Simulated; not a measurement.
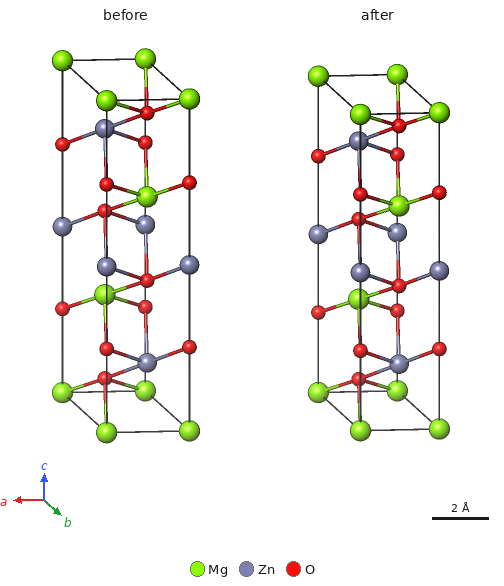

Left: crystalline MgZnO$_{2}$ (built on the database structure type) at its r2SCAN-relaxed geometry. Right: the same structure after one change, at the same scale. A ball-and-stick model of the conventional cell (3 times the calculation's cell), seen from a free direction. Lengths and directions refer to the drawn axes.

These are results of an electronic-structure code, DFT, PBE, plane waves, PAW, not measurements. Settings: plane-wave cutoff 420 eV; k-point mesh 10 × 10 × 10; occupations fermi dirac; smearing width 0.02 eV; no spin polarisation.

### Which change leads from the left to the right?

All lengths are scaled by −4.7 % (volume −13.5 %). The atoms were relaxed with r2SCAN under that strain, and this is a single point on that geometry.

### What does the change do?

Among the bonded contacts that change: Mg–O 2.099 → 1.995 Å, O–Zn 2.137 → 2.042 Å. The space group stays R-3m (No. 166). Energy change: +181 meV per atom. Pressure: 6.8 GPa before, 43.0 GPa after. The principal stresses (compression positive) are 42.6 GPa along c and 43.2 GPa across it. The largest forces, 0.14 eV/Å, act on 2 O atoms of the calculation's cell. The band gap goes from 2.68 to 3.73 eV.

Of two timed runs behind this (PBE single point; inputs of 4 atoms), the shorter needed 4.5 s of wall time and the longer 5 s, on 4 threads of Intel Xeon at 2.5 GHz (Skylake/Cascade Lake). Launch command: `dft run input.yaml --threads 4 --pin off --max-ram 4608MiB --backend cpu --events-out ev --progress --plain --runs-dir out`. The hosts were shared, so the times are rough. The program was a development build.
